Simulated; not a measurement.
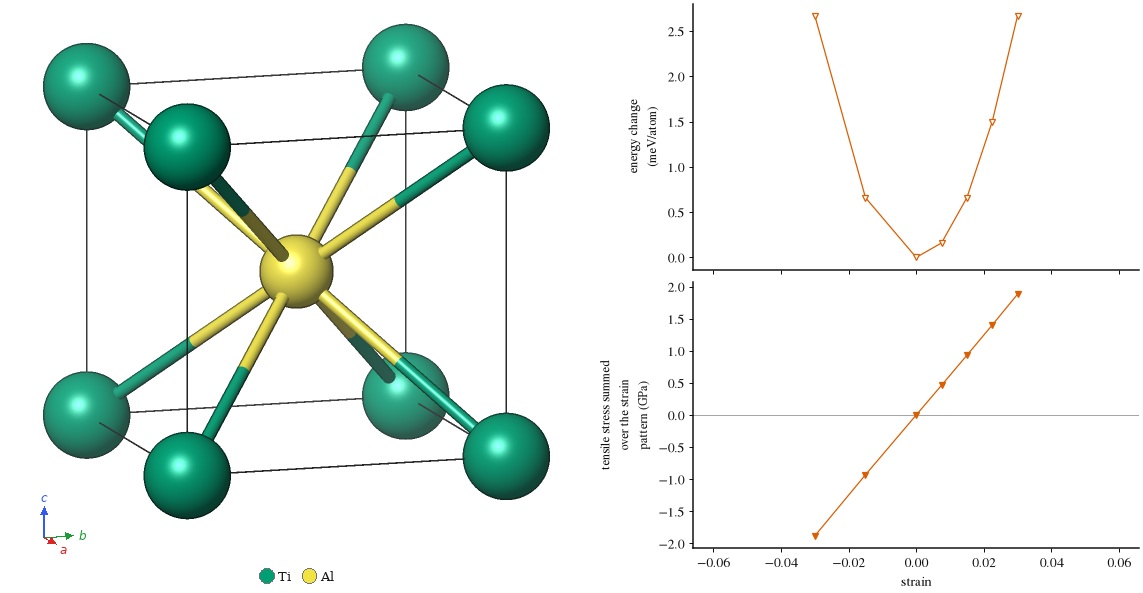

Plotted: energy change and tensile stress summed over the strain pattern against strain for TiAl, space group Pm-3m (No. 221). The cell is drawn beside the plot.

Starting cell:
```yaml
crystal:
  lattice:
    - [3.17906, 0.00000, 0.00000]
    - [0.00000, 3.17906, 0.00000]
    - [0.00000, 0.00000, 3.17906]
  atoms:
    - { symbol: Ti, position: [0.00000, 0.00000, 0.00000] }
    - { symbol: Al, position: [0.50000, 0.50000, 0.50000] }
```

Computed with an electronic-structure code: homogeneous strain of a crystal along one Voigt pattern with engineering shear, fractional coordinates fixed, by plane-wave density functional theory with PAW datasets, free energies less that of the undisturbed cell; scalar-relativistic. Level: LDA, no spin polarisation.

wave cutoff 420 eV; k mesh 16×16×16; occupations Gaussian; smearing width 0.15 eV; k shift (0, 0, 0) (mesh steps); start as given; strain pattern (0, 0, 0, 0, 0, 1) (xx yy zz yz xz xy with engineering shear).

The points at strain −0.045, −0.015, 0.03 and 0.06 follow from computed ones by symmetry.

The points at strain −0.0600, −0.0450, 0.0375, 0.0450, 0.0525 and 0.0600 are left out of the plot. What values does the calculation give there?

```tsv
strain	energy change (meV/atom)	tensile stress summed over the strain pattern (GPa)
-0.0600	10.98	-3.936
-0.0450	6.09	-2.878
0.0375	4.20	2.373
0.0450	6.09	2.878
0.0525	8.34	3.399
0.0600	10.98	3.936
```

Keep in mind: reference crystal is not relaxed.

Timing: 9 of the runs behind this (LDA single point; inputs of 2 atoms) needed 4.8 to 20 s of wall time each (median 16 s), on one thread of Intel Xeon Platinum 8259CL (Skylake/Cascade Lake). Launch command: `dft run input.yaml --threads 1 --pin off --max-ram 2560MiB --backend cpu --events-out ev --progress --plain --runs-dir out`. The hosts were shared, so the times are rough. The program was a development build.
